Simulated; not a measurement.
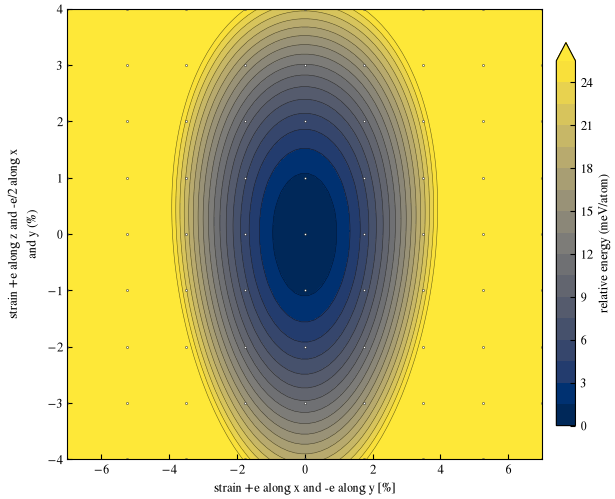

SiC (F-43m, No. 216; 2 atoms in the cell). The energy is mapped over two homogeneous strains. First axis: strain +e along x and -e along y. Second axis: strain +e along z and -e/2 along x and y. Nothing is relaxed (symmetry fixes all fractional coordinates). Grid: 9 × 9 points; 45 points were computed and 36 follow by symmetry. Points are written as (first, second). Energies: meV/atom, counted from the lowest grid point. Computed with DFT PBE, scalar-relativistic, plane waves, PAW. Settings: cutoff 520 eV, k-mesh 10×10×10, gaussian smearing 0.05 eV, no spin polarisation.

Drawn: filled contours, dots at the grid points, one colour for all values above the top of the scale. Between grid points the surface is interpolated.

Where is the minimum, and how stiff is the crystal against these two strains (in GPa)?

The interpolated minimum is at 0.0 % and 0.0 %. Divided by the cell volume of 21.0 Å³, the second derivatives of the energy there are about 510 GPa along the first strain and 380 GPa along the second, with a cross term of about 0 GPa (clamped ions). Round the minimum the two coordinates are nearly uncoupled.

Timing: the run behind this (2 atoms in its input) took 86 s on one thread of Intel Xeon 6975P-C (Granite Rapids). The command was `dft run input.yaml --threads 1 --pin off --max-ram 2048MiB --backend cpu --events-out ev --progress --plain --runs-dir out`. The host was shared, and the program was a development build.
